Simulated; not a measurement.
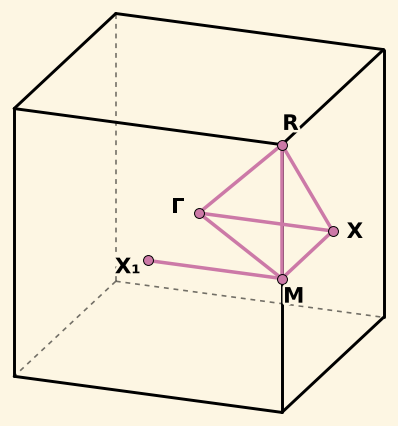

Crystal: ZnSe₂, coordinates from a relaxation with DFT PBE+D3(BJ), scalar-relativistic, plane waves, PAW. The figure shows the first Brillouin zone with its special points and a band path. Geometry calculated from the standardised cell; symmetry tolerance 0.002 Å.

Labels and path follow the convention of Hinuma et al. (2017), as computed by seekpath.

**What lattice type do the shape and the labels point to?**

A simple cubic lattice (cP; extended symbol cP1). The zone is a cube: 6 faces (6 with 4 edges), 12 edges, 8 vertices.

**Write the standard path through the labelled points.**

Γ–X–M–Γ–R–X | R–M–X₁

Timing: the PBE+D3(BJ) cell relaxation behind this took 1.7 min of wall time on one thread of Arm Neoverse V1. Shared host; development build.
